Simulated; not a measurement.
**Energy of SnSe along a shift of atoms along one path**

System: SnSe (P4/nmm, 4 atoms in the cell).
Method: DFT r2SCAN, scalar-relativistic, plane waves, PAW, no spin polarisation.

The 7 runs differ only in the geometry, by a shift of atoms along one path in a fixed cell. The shift s is measured from run 4: Se4 moves along the Cartesian direction (0.00, 0.00, −1.00), and Sn1, Sn2 and Se3 with it in fixed proportion. The structure derives from a Materials Project entry.

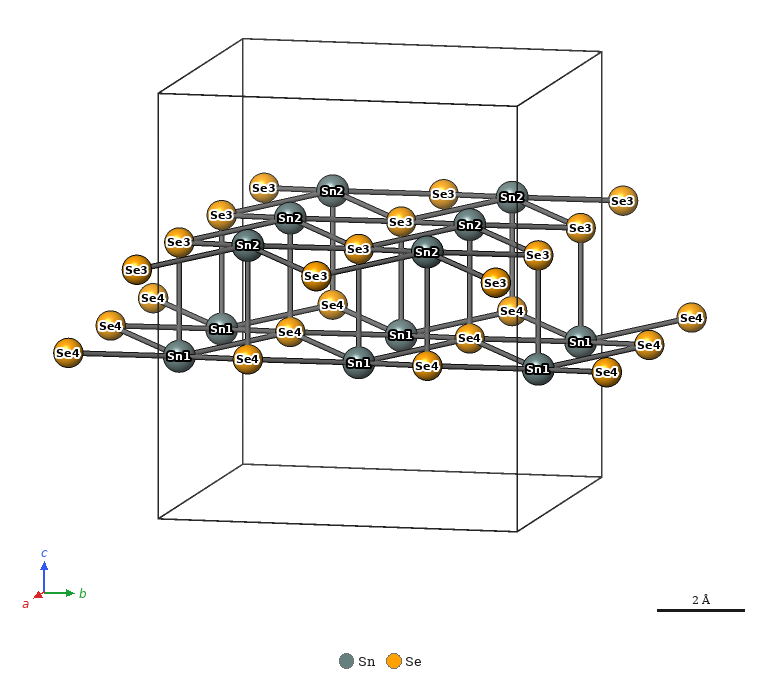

Figure 1. The structure of run 4 (ball-and-stick view of the 2 × 2 repeat of the cell, with the vacuum cut short, seen slightly off an axis; bonded neighbours outside the cell are drawn too; atoms are numbered from 1 in the order of the input). An atom can appear more than once, as a periodic image.

## Input of run 4
```yaml
crystal:
  lattice:
    - [4.2853274191, 0.0, 0.0]
    - [0.0, 4.2853274191, 0.0]
    - [0.0, 0.0, 10.99069213]
  atoms:
    - { symbol: Sn, position: [0.5, 0.0, 0.363419048] }
    - { symbol: Sn, position: [0.0, 0.5, 0.636580952] }
    - { symbol: Se, position: [0.5, 0.0, 0.6069408819] }
    - { symbol: Se, position: [0.0, 0.5, 0.3930591181] }
basis:
  ecutwfc: 500
kpoints:
  mp_grid: { grid: [6, 6, 4] }
hamiltonian:
  xc: r2scan
scf:
  occupations: { method: gaussian, width: 0.05 }
output:
  forces: true
  stress: true
  eigenvalues: true
```

Command:
```bash
dft run input.yaml --threads 2 --pin off --max-ram 5120MiB --backend cpu --events-out ev --progress --plain --runs-dir out
```

Run 6 differs from it as follows:
```diff
-    - { symbol: Sn, position: [0.5, 0.0, 0.363419048] }
-    - { symbol: Sn, position: [0.0, 0.5, 0.636580952] }
-    - { symbol: Se, position: [0.5, 0.0, 0.6069408819] }
-    - { symbol: Se, position: [0.0, 0.5, 0.3930591181] }
+    - { symbol: Sn, position: [0.5, 0.0, 0.381039172] }
+    - { symbol: Sn, position: [0.0, 0.5, 0.618960828] }
+    - { symbol: Se, position: [0.5, 0.0, 0.6251380981] }
+    - { symbol: Se, position: [0.0, 0.5, 0.3748619019] }
```

## Results, with one run withheld

| run | shift s of Se4 (Å) | free energy per atom, from the lowest run given (meV) | pressure (GPa) | gap on the mesh (eV) | force along the path (eV/Å) |
| --- | --- | --- | --- | --- | --- |
| 1 | −0.1000 | 20.45 | −0.84 | 1.74 | 1.071 |
| 2 | −0.0750 | 14.48 | −0.70 | 1.70 | 0.845 |
| 3 | −0.0500 | 9.80 | −0.56 | 1.66 | 0.659 |
| 4 | 0.0000 | 3.41 | −0.32 | 1.68 | 0.381 |
| 5 | 0.0500 | 0.00 | −0.13 | 1.70 | 0.170 |
| 6 | 0.2000 | ? | ? | ? | ? |
| 7 | 0.2500 | 15.31 | 0.19 | 1.62 | −0.914 |

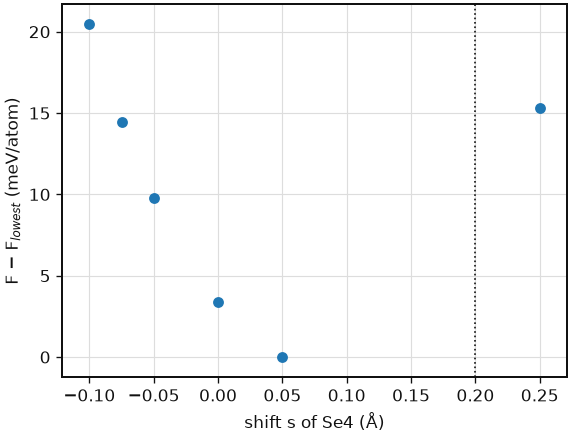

Figure 2. Free energy per atom of the runs given; the dotted line marks run 6.

Estimate the energy of run 6 from the others.

A cubic polynomial in the coordinate, fitted to the 6 runs given, misses them by at most 0.18 meV per atom. With x = s − 0.0125, it reads F = 2.1281 − 79.365 x + 681.17 x² − 477.27 x³ (meV per atom). At run 6 it gives 8.05 meV per atom, and the run itself gives 6.14. The slope of the fit gives a force −dF/ds of −0.503 eV/Å along the path (summed over the atoms that move), and the printed forces give −0.562 eV/Å. The fit has its minimum at s = 0.0748 Å. The fit misses that run by 1.91 meV per atom. The gap on the mesh lies between 1.62 eV (run 7) and 1.74 eV (run 1); run 6 has 1.70 eV. These are gaps of this functional on this mesh, which can miss the band edges; they aren't the measured gap.

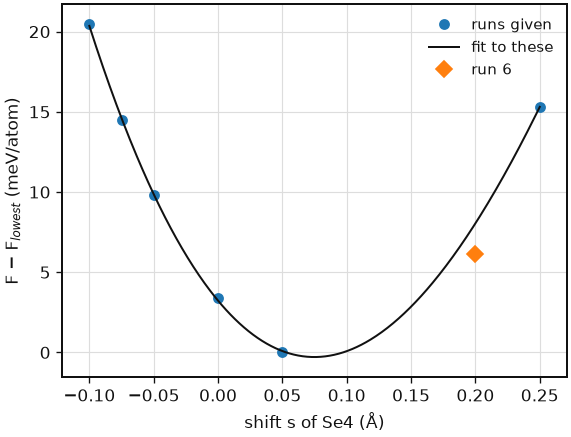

Figure 3. The fit and the withheld run.

## Output, shortened to warnings, some set-up lines, iterations and results (run 6)
```
Basis set: ecut = 500 eV, 5113 PW (Γ), exchange–correlation on 128×128×324 points (64 copies of the dense FFT grid, shifted against one another)
Symmetry: 16 space group operations
k-points: 30 of 144
Initial density: superposition of atomic densities (neutral atoms: chi_scale 0, normalization atom), corrected by the library's trained network
[...]
SCF iter   1: F=—  HF=-23034.956559 eV  |F-HF|=—  |Δ(HF+E_count)|=         —  Δρ=3.66e-3  dr2=3.86e-2  dr2_τ=7.10e-3  ethr=1.77e-3  ⟨swp⟩=7.1  Hψ=4501  notcnv=0
SCF iter   2: F=—  HF=-23034.969852 eV  |F-HF|=—  |Δ(HF+E_count)|=   1.33e-2  Δρ=1.51e-3  dr2=4.82e-3  dr2_τ=2.88e-4  ethr=6.44e-5  ⟨swp⟩=3.2  Hψ=2353  notcnv=0  defer=53
SCF iter   3: F=—  HF=-23034.971837 eV  |F-HF|=—  |Δ(HF+E_count)|=   1.99e-3  Δρ=6.36e-4  dr2=7.90e-4  dr2_τ=1.77e-5  ethr=8.03e-6  ⟨swp⟩=2.9  Hψ=1941  notcnv=0  defer=53
SCF iter   4: F=—  HF=-23034.972501 eV  |F-HF|=—  |Δ(HF+E_count)|=   6.64e-4  Δρ=1.16e-4  dr2=2.87e-5  dr2_τ=7.53e-7  ethr=1.32e-6  ⟨swp⟩=2.0  Hψ=1352  notcnv=0  defer=53
SCF iter   5: F=—  HF=-23034.972597 eV  |F-HF|=—  |Δ(HF+E_count)|=   9.56e-5  Δρ=3.38e-5  dr2=3.58e-6  dr2_τ=1.10e-7  ethr=4.78e-8  ⟨swp⟩=3.0  Hψ=2349  notcnv=0  defer=53
SCF iter   6: F=—  HF=-23034.972598 eV  |F-HF|=—  |Δ(HF+E_count)|=   1.64e-6  Δρ=1.22e-5  dr2=3.32e-7  dr2_τ=1.19e-8  ethr=5.96e-9  ⟨swp⟩=2.0  Hψ=1627  notcnv=0  defer=53
SCF iter   7: F=-23034.972599 eV  HF=-23034.972599 eV  |F-HF|=8.77e-10  |Δ(HF+E_count)|=   9.16e-7  Δρ=3.90e-6  dr2=4.50e-8  dr2_τ=1.05e-9  ethr=1.67e-10  ⟨swp⟩=10.4  Hψ=4843 …
SCF 1 converged in 7 iterations: F = -23034.972599 eV  dr2 = 4.50e-8
SCF converged after 7 iterations
Free energy (F): -23034.972599 eV
Harris-Foulkes:  -23034.972599 eV  (|F-HF|=8.77e-10)
Internal energy: -23034.972599 eV  (E = F + TS)
E sigma→0 (E₀):  -23034.972599 eV
Fermi energy:    3.260497 eV
--- Per-component energies (eV) ---
  E_band       = -1359.596752
  E_kinetic    = 606.759259
  E_local      = -16378.884098  (includes V_loc(G=0)·N_el)
  E_nonlocal   = -1257.326672
  E_hartree    = 8184.932818
  E_xc         = -947.413622
  E_vxc        = -421.852709  (∫ρ·V_xc dr)
  E_paw        = -12161.174154  (= ΣΔE_a)
  E_vpaw       = -302.153285  (= ΣTr[D̂ρ^β])
  E_aug_tail   = -0.000418  (compensation charges beyond the density's cutoff)
  E_vtau       = 24.009910  (kinetic-family band-sum trace: ∫τ·v_τ [+ j·A + Jᵃ·Aᵃ] dr)
  E_ewald      = -1079.806812
  E_core_change = -2.058901  (= ΣΔE_core)
  E_smearing   = -0.000000  (= −TS)
  E_closure    = -0.000000  (closes the sum)
  Σ components = -23034.972599   (vs F -23034.972599, Δ=0.00e0)
--- Forces (eV/Å), atoms counted from 1 ---
  atom   1  Sn     0.00000000     0.00000000    -0.15775646
  atom   2  Sn     0.00000000     0.00000000     0.15775646
  atom   3  Se     0.00000000     0.00000000    -0.12843844
  atom   4  Se     0.00000000     0.00000000     0.12843844
  max |Σ_I F_I| component: 0.00e0 eV/Å
--- Stress (GPa, compression-positive) ---
        0.210693       0.000000       0.000000
        0.000000       0.210693       0.000000
        0.000000       0.000000       0.044990
  P = ⅓ Tr σ = 0.1555 GPa (1.555 kbar)
```

Run times: 7 timed runs behind this (r2SCAN single point; inputs of 4 atoms) took 7 to 8.9 s of wall time each (median 7.5 s), on 2 threads of Intel Xeon 6975P-C (Granite Rapids). The hosts were shared, so the times are rough. The program was a development build.
